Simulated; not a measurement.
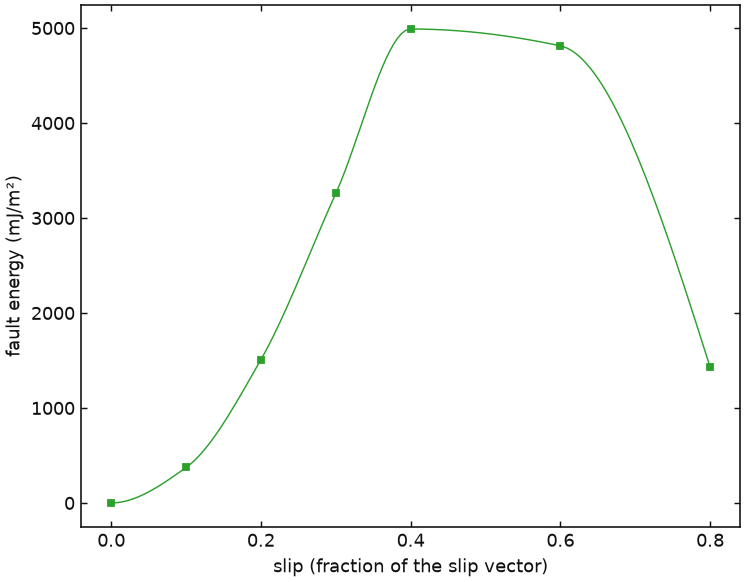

The plot gives the computed fault energy against slip for BaTiO₃, space group R3m (No. 160).

The given structure:
```yaml
crystal:
  lattice:
    - [2.86307, -1.65299, -2.35630]
    - [0.00000, 3.30599, -2.35630]
    - [8.58921, 4.95898, 7.06890]
  atoms:
    - { symbol: Ba, position: [0.99505, 0.99505, 0.91940] }
    - { symbol: Ba, position: [0.99505, 0.99505, 0.25273] }
    - { symbol: Ba, position: [0.99505, 0.99505, 0.58607] }
    - { symbol: Ti, position: [0.48081, 0.48081, 0.09081] }
    - { symbol: Ti, position: [0.48081, 0.48081, 0.42415] }
    - { symbol: Ti, position: [0.48081, 0.48081, 0.75748] }
    - { symbol: O, position: [0.51161, 0.02223, 0.08055] }
    - { symbol: O, position: [0.51161, 0.02223, 0.41388] }
    - { symbol: O, position: [0.51161, 0.02223, 0.74721] }
    - { symbol: O, position: [0.02223, 0.51161, 0.08055] }
    - { symbol: O, position: [0.02223, 0.51161, 0.41388] }
    - { symbol: O, position: [0.02223, 0.51161, 0.74721] }
    - { symbol: O, position: [0.51161, 0.51161, 0.24367] }
    - { symbol: O, position: [0.51161, 0.51161, 0.57701] }
    - { symbol: O, position: [0.51161, 0.51161, 0.91034] }
```

Method: rigid slide of a crystal across a plane by tilting cell vector c, one fault a cell, unrelaxed, by plane-wave density functional theory with PAW datasets, free energies less that of the undisturbed cell; scalar-relativistic. Level: PBE, no spin polarisation.

wave cutoff 420 eV; k mesh 6×6×2; occupations Gaussian; smearing width 0.05 eV; k shift (0, 0, 0) (mesh steps); start relaxed; height of the cut 0 (fraction of cell vector c); slip vector (1, 0) (multiples of cell vectors a and b).

> How high is the barrier to slip, and is there a metastable fault?

The highest fault energy among the points, a lower bound to the barrier to rigid slip along this vector, is 4990 mJ/m² at slip 0.4; no local minimum, hence no metastable fault, shows among the points.

Time and hardware: 7 of the runs behind this (PBE single point; inputs of 15 atoms) needed 20 to 48 s of wall time each (median 31 s), on 2 threads of Arm Neoverse V1. Launch command: `dft run input.yaml --threads 2 --pin off --max-ram 5120MiB --backend cpu --events-out ev --progress --plain --runs-dir out`. The hosts were shared, so the times are rough. The program was a development build.
